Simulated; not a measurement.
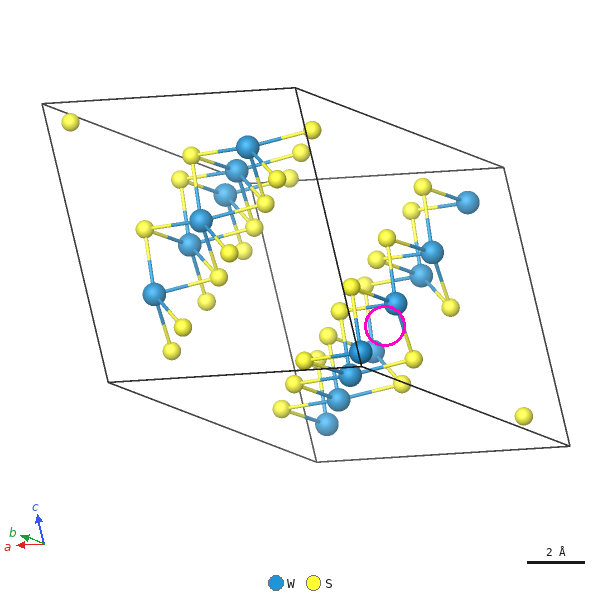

An orthographic ball-and-stick view of the structure, from a general direction. The parallelepiped is the supercell. The host is WS$_{2}$, in a cell of 48 sites, and the cell carries a charge of -1. A ring marks the defect's site.

**Name the defect and give its surroundings.**

A tungsten vacancy. Around the empty site lie six S at about 2.5 Å.

Setup: unnamed code, DFT PBE, scalar-relativistic, plane waves, PAW; a cutoff energy of 420 eV, k-points on a 2×2×2 grid, Gaussian smearing of 0.01 eV, collinear spins.

**Is there a net moment in the defective cell?**

Yes, a net moment of 1.0 μB per cell in this solution, though bands are partly filled on the k-mesh, so it needn't be a moment of the defect.

The atoms were relaxed in the host's cell with the program, DFT PBE, scalar-relativistic, plane waves, PAW.

Timing: the PBE relaxation behind this (47 atoms in its input) took 2.7 min on 4 threads of Intel Xeon Platinum 8488C (Sapphire Rapids), with a peak memory of 5.1 GiB. The machine was shared, so the time is rough. The program was a development build.
